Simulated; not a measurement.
## What a change does: single-point calculation on Al2Cu

System: Al2Cu (3 atoms in the cell).
Method of the first run: DFT PBE, scalar-relativistic, plane waves, PAW, no spin polarisation.

The structure derives from a Materials Project entry. Text and figures count atoms from 1; the logs count them from 0 in places.

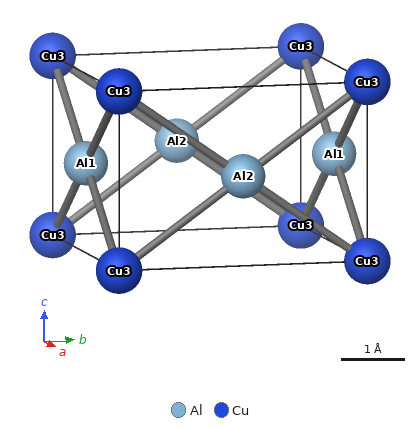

The structure (ball-and-stick view of the cell of the calculation, seen slightly off an axis; atoms are numbered from 1 in the order of the input). An atom can appear more than once, as a periodic image. Near neighbours in the periodic cell (some may lie outside the picture): Al has 4 Cu at 2.51 Å; Cu has 8 Al at 2.51 Å.

## The input, the first run
```yaml
crystal:
  lattice:
    - [4.105182, 0.0, 0.0]
    - [0.0, 4.105182, 0.0]
    - [0.0, 0.0, 2.891313]
  atoms:
    - { symbol: Al, position: [0.5, 0.0, 0.5] }
    - { symbol: Al, position: [0.0, 0.5, 0.5] }
    - { symbol: Cu, position: [0.0, 0.0, 0.0] }
basis:
  ecutwfc: 420
kpoints:
  mp_grid: { grid: [10, 10, 14] }
hamiltonian:
  xc: pbe
scf:
  occupations: { method: gaussian, width: 0.1 }
output:
  forces: true
  stress: true
  eigenvalues: true
```

Command:
```bash
dft run input.yaml --threads 1 --pin off --max-ram 2560MiB --backend cpu --events-out ev --progress --plain --runs-dir out
```

Hardware: 1 thread of Intel Xeon @ 2.50GHz (Skylake/Cascade Lake), 189 GiB of memory available, shared host.

## Output, shortened to warnings, some set-up lines, iterations and results (the first run)
```
Basis set: ecut = 420 eV, 945 PW (Γ), exchange–correlation on 60×60×40 points (8 copies of the dense FFT grid, shifted against one another)
Symmetry: 16 space group operations
k-points: 168 of 1400
Initial density: superposition of atomic densities (neutral atoms: chi_scale 0, normalization atom), corrected by the library's trained network
[...]
SCF iter   1: F=—  HF=-7700.272614 eV  |F-HF|=—  |Δ(HF+E_count)|=         —  Δρ=5.19e-3  dr2=1.19e-2  ethr=1.77e-3  ⟨swp⟩=5.2  Hψ=14427  notcnv=0
SCF iter   2: F=—  HF=-7700.271178 eV  |F-HF|=—  |Δ(HF+E_count)|=   1.44e-3  Δρ=1.20e-3  dr2=1.52e-3  ethr=4.75e-5  ⟨swp⟩=2.0  Hψ=5162  notcnv=0
SCF iter   3: F=—  HF=-7700.270862 eV  |F-HF|=—  |Δ(HF+E_count)|=   3.16e-4  Δρ=1.03e-3  dr2=8.88e-4  ethr=6.09e-6  ⟨swp⟩=2.0  Hψ=4048  notcnv=0
SCF iter   4: F=—  HF=-7700.270719 eV  |F-HF|=—  |Δ(HF+E_count)|=   1.43e-4  Δρ=2.85e-4  dr2=5.87e-5  ethr=3.55e-6  ⟨swp⟩=2.2  Hψ=3629  notcnv=0
SCF iter   5: F=—  HF=-7700.270816 eV  |F-HF|=—  |Δ(HF+E_count)|=   9.70e-5  Δρ=8.34e-5  dr2=2.86e-6  ethr=2.35e-7  ⟨swp⟩=2.3  Hψ=4002  notcnv=0
SCF iter   6: F=—  HF=-7700.270819 eV  |F-HF|=—  |Δ(HF+E_count)|=   2.86e-6  Δρ=2.81e-5  dr2=6.81e-7  ethr=1.14e-8  ⟨swp⟩=2.0  Hψ=3936  notcnv=0
SCF iter   7: F=-7700.270819 eV  HF=-7700.270819 eV  |F-HF|=1.49e-8  |Δ(HF+E_count)|=   1.25e-7  Δρ=6.48e-6  dr2=3.05e-8  ethr=4.00e-10  ⟨swp⟩=3.9  Hψ=11655  notcnv=0
SCF 1 converged in 7 iterations: F = -7700.270819 eV  dr2 = 3.05e-8
SCF converged after 7 iterations
Free energy (F): -7700.270819 eV
Harris-Foulkes:  -7700.270819 eV  (|F-HF|=1.49e-8)
Internal energy: -7700.266239 eV  (E = F + TS)
E sigma→0 (E₀):  -7700.268529 eV
Entropy (-TS):   -0.004580 eV (-1.527 meV/atom)
Fermi energy:    9.304940 eV
--- Per-component energies (eV) ---
  E_band       = -497.612545
  E_kinetic    = 345.080243
  E_local      = -6177.822842  (includes V_loc(G=0)·N_el)
  E_nonlocal   = 404.711183
  E_hartree    = 2777.640355
  E_xc         = -169.432446
  E_vxc        = -174.087685  (∫ρ·V_xc dr)
  E_paw        = -2592.962775  (= ΣΔE_a)
  E_vpaw       = -450.772151  (= ΣTr[D̂ρ^β])
  E_aug_tail   = 0.000258  (compensation charges beyond the density's cutoff)
  E_ewald      = -2287.480215
  E_smearing   = -0.004580  (= −TS)
  E_closure    = 0.000000  (closes the sum)
  Σ components = -7700.270819   (vs F -7700.270819, Δ=0.00e0)
--- Forces (eV/Å), atoms counted from 1 ---
  atom   1  Al     0.00000000     0.00000000     0.00000000
  atom   2  Al     0.00000000    -0.00000000     0.00000000
  atom   3  Cu     0.00000000    -0.00000000     0.00000000
  max |Σ_I F_I| component: 3.16e-30 eV/Å
--- Stress (GPa, compression-positive) ---
        0.685665       0.000000       0.000000
        0.000000       0.685665       0.000000
        0.000000       0.000000       0.166324
  P = ⅓ Tr σ = 0.5126 GPa (5.126 kbar)
```

The input of the second run differs as follows (lines with − go, lines with + come):
```diff
-  xc: pbe
+  xc: lda
```

What does this change do to the results?

The total energies belong to different methods, so their difference says nothing on which is more stable or more accurate. The pressure goes from 0.51 to −5.12 GPa. The functional changes from PBE to LDA. Along LDA, PBEsol, PBE and RPBE the binding weakens and the preferred volume grows, so the same cell is under more pressure with the later ones. The number of SCF iterations is the same.

## Output, shortened to warnings, some set-up lines, iterations and results (the second run)
```
Basis set: ecut = 420 eV, 945 PW (Γ)
Symmetry: 16 space group operations
k-points: 168 of 1400
Initial density: superposition of atomic densities (neutral atoms: chi_scale 0, normalization atom), corrected by the library's trained network
[...]
SCF iter   1: F=—  HF=-7581.593148 eV  |F-HF|=—  |Δ(HF+E_count)|=         —  Δρ=1.21e-2  dr2=3.32e-2  ethr=1.77e-3  ⟨swp⟩=5.2  Hψ=14565  notcnv=0
SCF iter   2: F=—  HF=-7581.586076 eV  |F-HF|=—  |Δ(HF+E_count)|=   7.07e-3  Δρ=2.18e-3  dr2=2.58e-3  ethr=1.33e-4  ⟨swp⟩=2.0  Hψ=5938  notcnv=0  defer=29
SCF iter   3: F=—  HF=-7581.585506 eV  |F-HF|=—  |Δ(HF+E_count)|=   5.70e-4  Δρ=1.75e-3  dr2=1.09e-3  ethr=1.03e-5  ⟨swp⟩=2.2  Hψ=3673  notcnv=0  defer=29
SCF iter   4: F=—  HF=-7581.585211 eV  |F-HF|=—  |Δ(HF+E_count)|=   2.95e-4  Δρ=3.41e-4  dr2=7.39e-5  ethr=4.37e-6  ⟨swp⟩=1.1  Hψ=2818  notcnv=0  defer=29
SCF iter   5: F=—  HF=-7581.585186 eV  |F-HF|=—  |Δ(HF+E_count)|=   2.47e-5  Δρ=4.19e-5  dr2=1.79e-6  ethr=2.96e-7  ⟨swp⟩=2.1  Hψ=3818  notcnv=0  defer=29
SCF iter   6: F=—  HF=-7581.585186 eV  |F-HF|=—  |Δ(HF+E_count)|=   1.58e-7  Δρ=2.45e-5  dr2=4.45e-7  ethr=7.14e-9  ⟨swp⟩=2.2  Hψ=4119  notcnv=0  defer=29
SCF iter   7: F=-7581.585186 eV  HF=-7581.585186 eV  |F-HF|=2.13e-9  |Δ(HF+E_count)|=   4.80e-8  Δρ=5.13e-6  dr2=1.60e-8  ethr=4.00e-10  ⟨swp⟩=3.8  Hψ=11012  notcnv=0
SCF 1 converged in 7 iterations: F = -7581.585186 eV  dr2 = 1.60e-8
SCF converged after 7 iterations
Free energy (F): -7581.585186 eV
Harris-Foulkes:  -7581.585186 eV  (|F-HF|=2.13e-9)
Internal energy: -7581.580717 eV  (E = F + TS)
E sigma→0 (E₀):  -7581.582951 eV
Entropy (-TS):   -0.004469 eV (-1.490 meV/atom)
Fermi energy:    9.055848 eV
--- Per-component energies (eV) ---
  E_band       = -500.607037
  E_kinetic    = 345.907285
  E_local      = -6185.272317  (includes V_loc(G=0)·N_el)
  E_nonlocal   = 410.972408
  E_hartree    = 2777.675045
  E_xc         = -168.191244
  E_vxc        = -174.761570  (∫ρ·V_xc dr)
  E_paw        = -2475.752967  (= ΣΔE_a)
  E_vpaw       = -452.797291  (= ΣTr[D̂ρ^β])
  E_aug_tail   = 0.000195  (compensation charges beyond the density's cutoff)
  E_ewald      = -2287.480215
  E_core_change = 0.561093  (= ΣΔE_core)
  E_smearing   = -0.004469  (= −TS)
  E_closure    = 0.000000  (closes the sum)
  Σ components = -7581.585186   (vs F -7581.585186, Δ=0.00e0)
--- Forces (eV/Å), atoms counted from 1 ---
  atom   1  Al     0.00000000     0.00000000     0.00000000
  atom   2  Al    -0.00000000     0.00000000     0.00000000
  atom   3  Cu     0.00000000     0.00000000     0.00000000
  max |Σ_I F_I| component: 3.67e-30 eV/Å
--- Stress (GPa, compression-positive) ---
       -4.808304       0.000000       0.000000
        0.000000      -4.808304       0.000000
        0.000000       0.000000      -5.742985
  P = ⅓ Tr σ = -5.1199 GPa (-51.199 kbar)
```

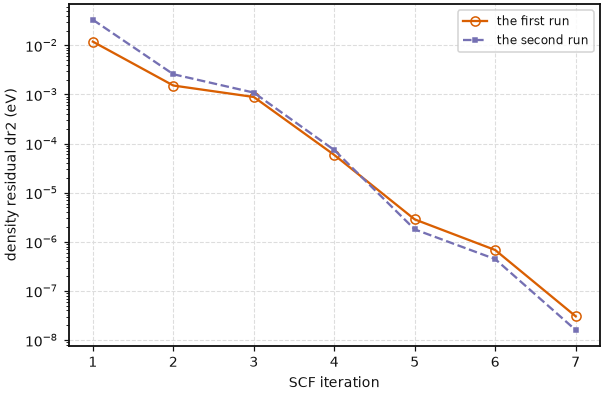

Convergence of the two runs: density residual dr2 against the SCF iteration. The first run takes 7 iterations in all, and the second run takes 7.

## The two runs side by side

| quantity | the first run | the second run |
| --- | --- | --- |
| outcome | converged | converged |
| free energy per atom (eV) | −2566.7569 | −2527.1951 |
| energy per atom, smearing taken to zero (eV) | −2566.7562 | −2527.1943 |
| gap on the mesh (eV) | 0.00 | 0.00 |
| pressure (GPa) | 0.51 | −5.12 |
| largest force (eV/Å) | 0.000 | 0.000 |
| SCF iterations | 7 | 7 |
| irreducible k-points | 168 | 168 |
| plane waves at Γ | 945 | 945 |
| wall time (shared host) | 17 s | 17 s |

For the second run: The cell is under a tension of 5.1 GPa at this level, so it is not at its volume of zero pressure.
